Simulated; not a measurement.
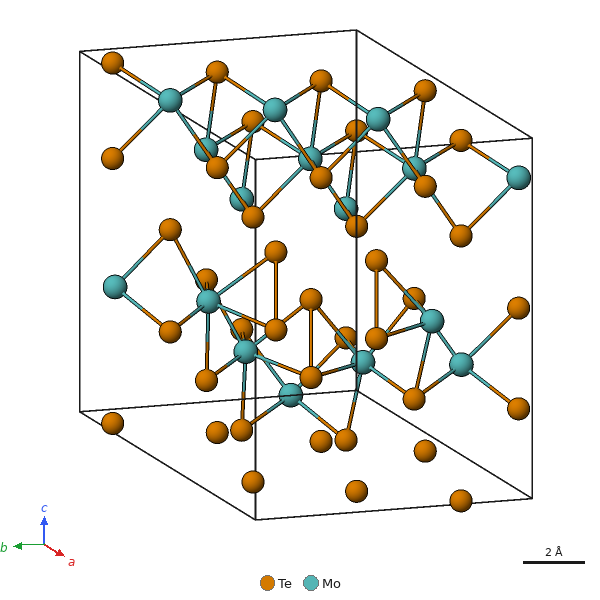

An orthographic ball-and-stick view of the structure, from a general direction. Thin lines show the supercell, with boundary atoms drawn in all their periodic places. The host is Te$_{2}$Mo, in a cell of 42 sites, and the cell is neutral.

Spot the defect.

A molybdenum vacancy. Around the empty site lie six Te at about 2.4 Å.

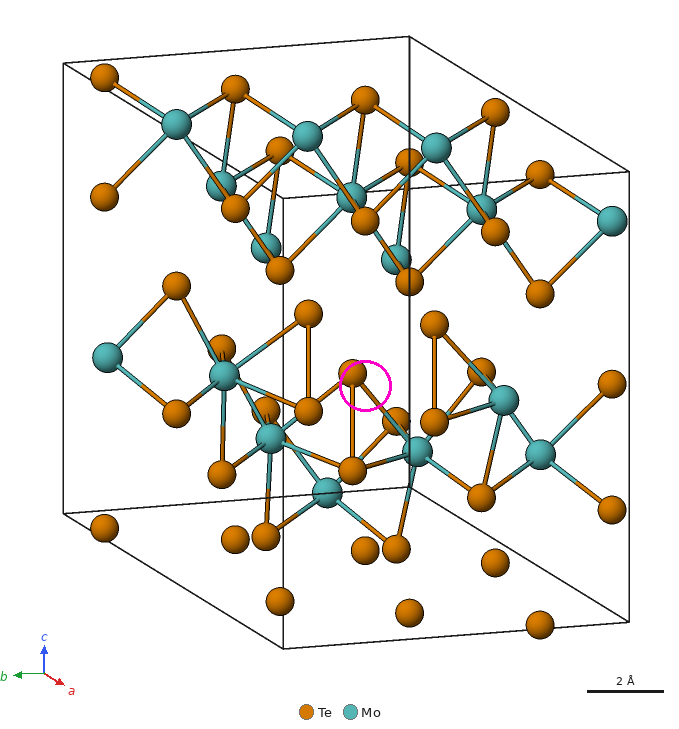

The same cell with a ring at the defect's site.

The atoms were relaxed in the host's cell with DFT PBE+D3(BJ), scalar-relativistic, plane waves, PAW.

Time and hardware: the PBE+D3(BJ) relaxation behind this needed 3.4 min on 4 threads of Intel Xeon 6975P-C (Granite Rapids). Shared machine; development build.
